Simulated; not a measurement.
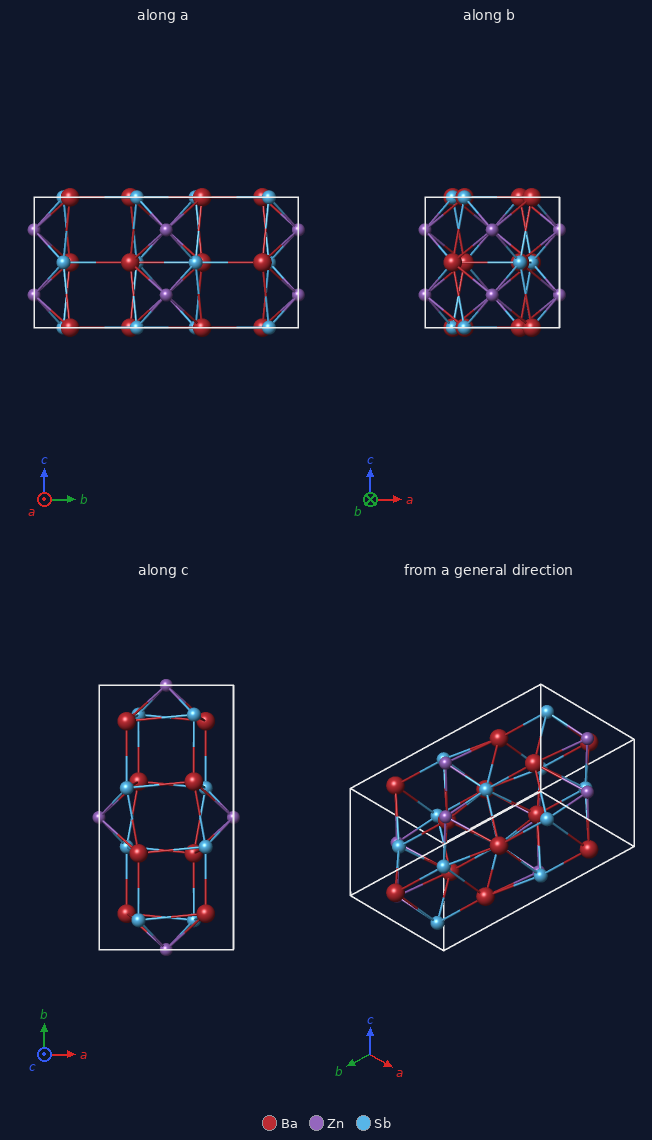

Structure drawing (ball-and-stick), viewed along the a axis, along the b axis, along the c axis and from a general direction. Lines trace the edges of the conventional unit cell.

Cell parameters: a = 7.259 Å, b = 14.273 Å, c = 7.039 Å, α = 90.00°, β = 90.00°, γ = 90.00°.

Question: What ratio of elements does the structure have?

Answer: Ba2ZnSb2. The cell holds 8 Ba, 4 Zn, 8 Sb, counting shared atoms by their share.

Question: What are the crystal system and the lattice centring?

Answer: Body-centred orthorhombic.

Question: Give the space group.

Answer: Ibam (No. 72), with Ba on 8j, Zn on 4b and Sb on 8j.

Question: What extended units do the bonds make?

Answer: With all bonds counted the structure is a three-dimensional framework. Leaving out the bonds to Ba, what remains is ZnSb2 chains along [001].

The cell started as a measured structure from the Crystallography Open Database. Atoms and cell were optimised with the program, DFT, PBE, plane waves, PAW.

The PBE relaxation behind this (10 atoms in its input) took 2.3 min (wall time) on 2 threads of AMD EPYC 7R13 (Zen 3), with a peak memory of 1.6 GiB. The host was shared, and the program was a development build.
